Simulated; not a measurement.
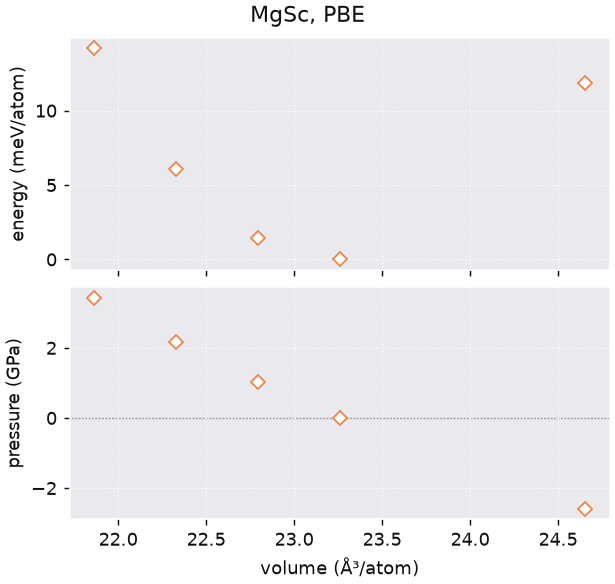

Plotted: energy and pressure against volume for MgSc, space group Pm-3m (No. 221).

Cell as given: a = 3.596 Å, b = 3.596 Å, c = 3.596 Å, α = 90.00°, β = 90.00°, γ = 90.00°; 2 atoms.

How it was computed, with an electronic-structure code: plane-wave DFT, no spin polarisation; energies at scaled volumes of the given cell, shape and fractions fixed, counted from the fit's minimum, third-order Birch-Murnaghan fit. Level: PBE.

- k mesh: 7×7×7
- occupations: Fermi–Dirac
- smearing width: 0.05 eV
- potentials: built-in PAW
- wave cutoff: 420 eV
- density cutoff: 1680 eV

The points at volume 23.72 Å³/atom and 24.19 Å³/atom are left out of the plot. What values does the calculation give there?

| volume (Å³/atom) | energy (meV/atom) | pressure (GPa) |
| --- | --- | --- |
| 23.72 | 1.42 | −0.95 |
| 24.19 | 5.44 | −1.81 |

Timing: the PBE equation of state behind this (2 atoms in its input) took 4.7 s (wall time) on 2 threads of Arm Neoverse V2. The host was shared, and the program was a development build.
